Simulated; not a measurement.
## Energy of Ta$_{16}$Cu along a shift of atoms along one path

System: Ta$_{16}$Cu (slab, 17 atoms in the cell).
Method: DFT PBE+D3(BJ), scalar-relativistic, plane waves, PAW, PAW set soft_1, no spin polarisation.

The 6 runs differ only in the geometry, by a shift of atoms along one path in a fixed cell. The shift s is measured from run 4: Cu17 moves along the Cartesian direction (0.00, 1.00, 0.00). The structure derives from an entry of the Crystallography Open Database.

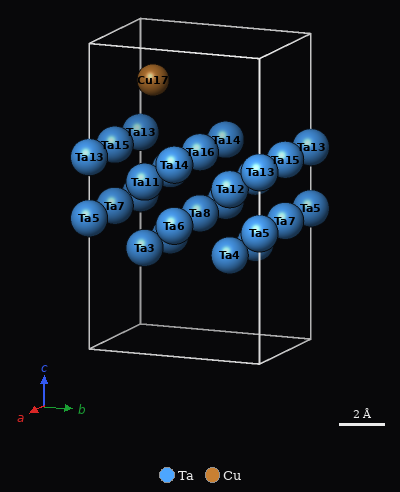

Figure 1. The structure of run 4 (spheres-only view of the cell of the calculation, with the vacuum cut short, seen slightly off an axis; atoms are numbered from 1 in the order of the input). An atom can appear more than once, as a periodic image.

### Input of run 4
```yaml
crystal:
  lattice:
    - [5.9135916901, 0.0, 0.0]
    - [0.0, 8.3630815705, 0.0]
    - [0.0, 0.0, 21.7003937749]
  atoms:
    - { symbol: Ta, position: [0.25, 0.25, 0.1843284524] }
    - { symbol: Ta, position: [0.25, 0.75, 0.1843284524] }
    - { symbol: Ta, position: [0.75, 0.25, 0.1843284524] }
    - { symbol: Ta, position: [0.75, 0.75, 0.1843284524] }
    - { symbol: Ta, position: [0.0, 0.0, 0.2524561526] }
    - { symbol: Ta, position: [0.0, 0.5, 0.2524561526] }
    - { symbol: Ta, position: [0.5, 0.0, 0.2524561526] }
    - { symbol: Ta, position: [0.5, 0.5, 0.2524561526] }
    - { symbol: Ta, position: [0.25, 0.25, 0.3251064969] }
    - { symbol: Ta, position: [0.25, 0.75, 0.3251064969] }
    - { symbol: Ta, position: [0.75, 0.25, 0.3251064969] }
    - { symbol: Ta, position: [0.75, 0.75, 0.3251064969] }
    - { symbol: Ta, position: [0.0, 0.0, 0.3824996846] }
    - { symbol: Ta, position: [0.0, 0.5, 0.3824996846] }
    - { symbol: Ta, position: [0.5, 0.0, 0.3824996846] }
    - { symbol: Ta, position: [0.5, 0.5, 0.3824996846] }
    - { symbol: Cu, position: [0.25, 0.15, 0.5115296013] }
basis:
  ecutwfc: 420
kpoints:
  mp_grid: { grid: [5, 4, 1] }
hamiltonian:
  xc: pbe
  pseudopotentials: { kind: paw, paw: { folder: soft_1 } }
  dispersion: d3bj
scf:
  occupations: { method: gaussian, width: 0.1 }
output:
  forces: true
  eigenvalues: true
efield:
  axis: 3
  dipole_correction: true
  ramp_width: 0.04
```

Command:
```bash
dft run input.yaml --threads 4 --pin off --max-ram 12288MiB --backend cpu --events-out ev --progress --plain --runs-dir out
```

Run 5 differs from it as follows:
```diff
-    - { symbol: Cu, position: [0.25, 0.15, 0.5115296013] }
+    - { symbol: Cu, position: [0.25, 0.2, 0.5115296013] }
```

### Results, with one run withheld

```csv
run,shift s of Cu17 (Å),"free energy per atom, from the lowest run given (meV)",force along the path (eV/Å)
1,−1.2545,0.00,0.000
2,−0.8363,2.64,−0.207
3,−0.4182,9.37,−0.318
4,0.0000,17.41,−0.327
5,0.4182,?,?
6,0.8363,27.69,0.000
```

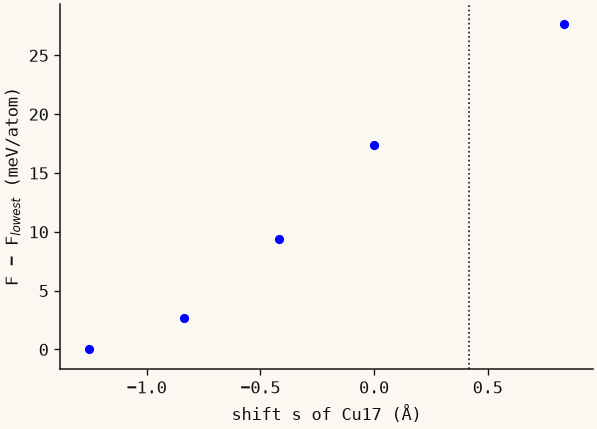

Figure 2. Free energy per atom of the runs given; the dotted line marks run 5.

Fit the runs given and predict run 5.

A cubic polynomial in the coordinate, fitted to the 5 runs given, misses them by at most 0.04 meV per atom. With x = s + 0.3345, it reads F = 10.92 + 19.231 x + 2.6309 x² − 5.8286 x³ (meV per atom). At run 5 it gives 24.40 meV per atom, and the run itself gives 24.64. The slope of the fit gives a force −dF/ds of −0.226 eV/Å along the path (summed over the atoms that move), and the printed forces give −0.234 eV/Å. The fit has its minimum at s = −1.2435 Å.

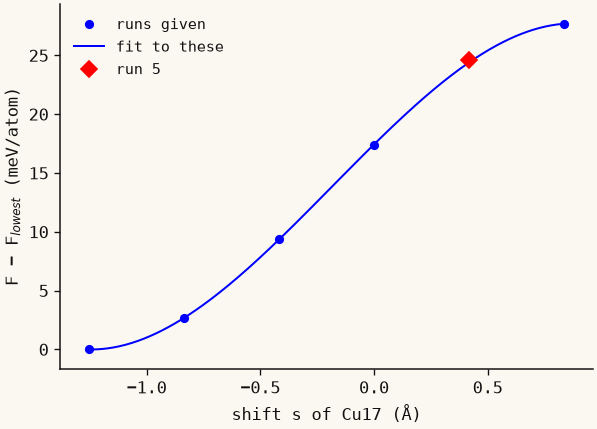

Figure 3. The fit and the withheld run.

### Output, shortened to warnings, some set-up lines, iterations and results (run 5)
```
Basis set: ecut = 420 eV, 20913 PW (Γ), exchange–correlation on 80×120×300 points (8 copies of the dense FFT grid, shifted against one another)
Symmetry: 2 space group operations
k-points: 9 of 20 (time reversal used)
Initial density: superposition of atomic densities (neutral atoms: chi_scale 0, normalization atom)
[...]
SCF iter   1: F=—  HF=-165572.172924 eV  |F-HF|=—  |Δ(HF+E_count)|=         —  Δρ=3.07e-1  dr2=1.76e3  ethr=3.10e-3  p=0.000 e·Å  D=2.98e-7 V/Å  ΔV_dip=-0.00 eV  …
SCF iter   2: F=—  HF=-166657.393056 eV  |F-HF|=—  |Δ(HF+E_count)|=    1.09e3  Δρ=4.39e-1  dr2=1.65e4  ethr=3.10e-3  p=2.782 e·Å  D=4.69e-1 V/Å  ΔV_dip=-10.18 eV  …
SCF iter   3: F=—  HF=-165631.448233 eV  |F-HF|=—  |Δ(HF+E_count)|=    1.03e3  Δρ=1.63e-1  dr2=2.78e2  ethr=3.10e-3  p=0.290 e·Å  D=4.88e-2 V/Å  ΔV_dip=-1.06 eV  …
SCF iter   4: F=—  HF=-165572.157203 eV  |F-HF|=—  |Δ(HF+E_count)|=    5.93e1  Δρ=1.09e-1  dr2=9.29e1  ethr=3.10e-3  p=-0.787 e·Å  D=-1.33e-1 V/Å  ΔV_dip=2.88 eV  …
SCF iter   5: F=—  HF=-165556.362288 eV  |F-HF|=—  |Δ(HF+E_count)|=    1.58e1  Δρ=6.14e-2  dr2=4.80e1  ethr=3.10e-3  p=-3.115 e·Å  D=-5.25e-1 V/Å  ΔV_dip=11.40 eV  …
[... 10 lines ...]
SCF iter  16: F=—  HF=-165542.234762 eV  |F-HF|=—  |Δ(HF+E_count)|=   3.61e-4  Δρ=2.17e-5  dr2=1.18e-5  ethr=3.92e-8  p=-0.128 e·Å  D=-2.15e-2 V/Å  ΔV_dip=0.47 eV  …
SCF iter  17: F=—  HF=-165542.234765 eV  |F-HF|=—  |Δ(HF+E_count)|=   3.12e-6  Δρ=1.47e-5  dr2=3.91e-6  ethr=5.21e-9  p=-0.128 e·Å  D=-2.16e-2 V/Å  ΔV_dip=0.47 eV  …
SCF iter  18: F=—  HF=-165542.234766 eV  |F-HF|=—  |Δ(HF+E_count)|=   1.31e-6  Δρ=3.13e-6  dr2=3.00e-7  ethr=1.72e-9  p=-0.128 e·Å  D=-2.16e-2 V/Å  ΔV_dip=0.47 eV  …
SCF iter  19: F=-165542.234767 eV  HF=-165542.234767 eV  |F-HF|=1.11e-8  |Δ(HF+E_count)|=   1.49e-7  Δρ=1.10e-6  dr2=3.99e-8  ethr=4.41e-11  p=-0.128 e·Å  D=-2.16e-2 V/Å  …
SCF 1 converged in 19 iterations: F = -165542.234767 eV  dr2 = 3.99e-8
SCF converged after 19 iterations
Free energy (F): -165542.234767 eV
Harris-Foulkes:  -165542.234767 eV  (|F-HF|=1.11e-8)
Internal energy: -165542.122401 eV  (E = F + TS)
E sigma→0 (E₀):  -165542.178584 eV
Entropy (-TS):   -0.112366 eV (-6.610 meV/atom)
Fermi energy:    2.556292 eV
Dipole field:    D = -0.021624 V/Å  (p = -0.128249 e·Å, saw-weighted, corrected)
Work function:   Φ+ = 4.1508 eV   Φ− = 3.6815 eV
Levels:          The Fermi level and band energies are counted from a zero that moves with the ramp; work functions are not
--- Per-component energies (eV) ---
  E_band       = -5695.812365
  E_kinetic    = 6507.519101
  E_local      = -173234.713975  (includes V_loc(G=0)·N_el)
  E_nonlocal   = 732.667524
  E_hartree    = 83249.407829
  E_xc         = -5175.077839
  E_vxc        = -3781.447430  (∫ρ·V_xc dr)
  E_paw        = -134700.732296  (= ΣΔE_a)
  E_vpaw       = -2414.086514  (= ΣTr[D̂ρ^β])
  E_aug_tail   = 0.002477  (compensation charges beyond the density's cutoff)
  E_efield     = 0.001387  (sawtooth field / dipole correction)
  E_vefield    = -4.573541  (∫n·V_field dr)
  E_ewald      = 57085.059842
  E_disp       = -6.256450  (pairwise vdW)
  E_smearing   = -0.112366  (= −TS)
  E_closure    = 0.000000  (closes the sum)
  Σ components = -165542.234767   (vs F -165542.234767, Δ=0.00e0)
--- Forces (eV/Å), atoms counted from 1 ---
  atom   1  Ta     0.00000000    -0.00162184     1.50340171
  atom   2  Ta     0.00000000    -0.01371514     1.48158896
  atom   3  Ta     0.00000000     0.00447528     1.51381186
  atom   4  Ta     0.00000000     0.02649377     1.55739365
  atom   5  Ta    -0.01438879    -0.01718603    -1.63308176
  atom   6  Ta     0.00433745    -0.00673482    -1.58415526
  atom   7  Ta     0.01438879    -0.01718603    -1.63308176
  atom   8  Ta    -0.00433745    -0.00673482    -1.58415526
  atom   9  Ta     0.00000000    -0.00703064     0.02243019
  atom  10  Ta     0.00000000     0.01108067    -0.07120614
  atom  11  Ta     0.00000000     0.00871076    -0.07872746
  atom  12  Ta     0.00000000    -0.11292990    -0.06872226
  atom  13  Ta     0.15537256     0.31753168     0.67332052
  atom  14  Ta     0.01291068    -0.13446664     0.30830132
  atom  15  Ta    -0.15537256     0.31753168     0.67332052
  atom  16  Ta    -0.01291068    -0.13446664     0.30830132
  atom  17  Cu     0.00000000    -0.23375018    -1.38899260
  max |Σ_I F_I| component: 2.52e-4 eV/Å
```

Notes: Spin–orbit coupling is left out, which matters for Ta.

Run times: 6 timed runs behind this (PBE+D3(BJ) single point; inputs of 17 atoms) needed 54 s to 8.1 min of wall time each (median 57 s), on 4 threads of Intel Xeon 6975P-C (Granite Rapids). The hosts were shared with other jobs. The program was a development build.
